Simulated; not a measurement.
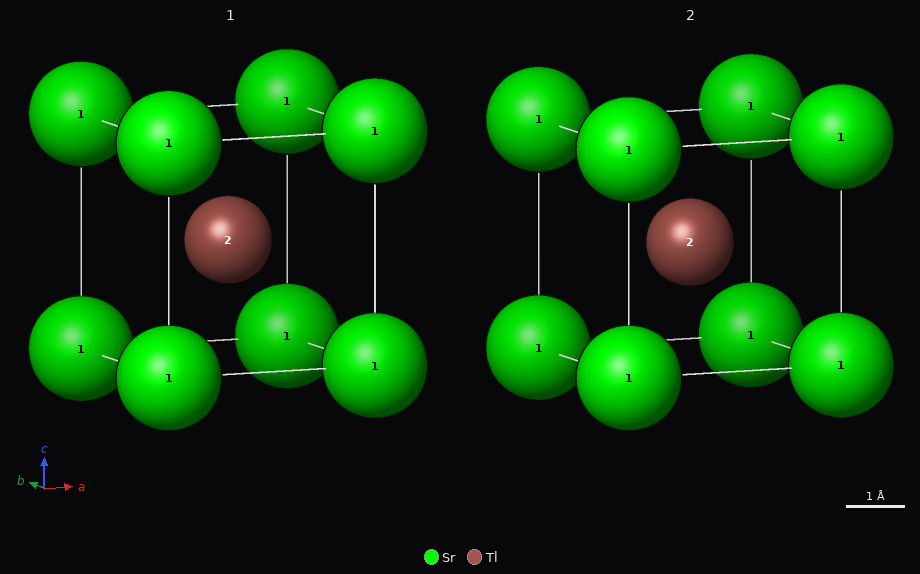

Two geometries of a crystal of SrTl (set up in Pm-3m): one is the relaxed structure, the other was perturbed away from it. A spheres-only model of the cell of the calculation, seen slightly off an axis.

The calculation used DFT PBEsol, scalar-relativistic, plane waves, PAW. Settings: plane-wave cutoff 420 eV; k-point mesh 14 × 14 × 14; occupations gaussian; smearing width 0.1 eV; no spin polarisation.

Q: Which is the distorted one, and what does the distortion cost?

A: Structure 1 is the perturbed one. Biaxial strain in the a–b plane, −3.0 %, is applied. The c axis and the atoms are relaxed. Energy change: +9.9 meV per atom. The pressure goes from 0.0 to 1.0 GPa. The principal stresses (compression positive) are 0.0 GPa along c and 1.6 GPa across it. Cell: a = b 4.021 → 3.901 Å (−3.0 %), c 4.021 → 4.131 Å (+2.7 %). Volume −3.3 %. No atom moves by more than 0.005 Å relative to the cell. Some distances before and after: Sr–Sr 4.021 → 3.901 to 4.131 Å, Sr–Tl 3.483 → 3.446 Å. The space group (tolerance 0.01 Å) goes from Pm-3m (No. 221) to P4/mmm (No. 123).

Wall-clock times with 2 atoms in the input, where recorded: PBEsol single point, 6.7 s on one thread of Arm Neoverse V1; PBEsol cell relaxation, 29 s on one thread of Intel Xeon 6975P-C (Granite Rapids). The times give a sense of scale, and aren't a controlled comparison. The hosts were shared with other jobs. The program was a development build.
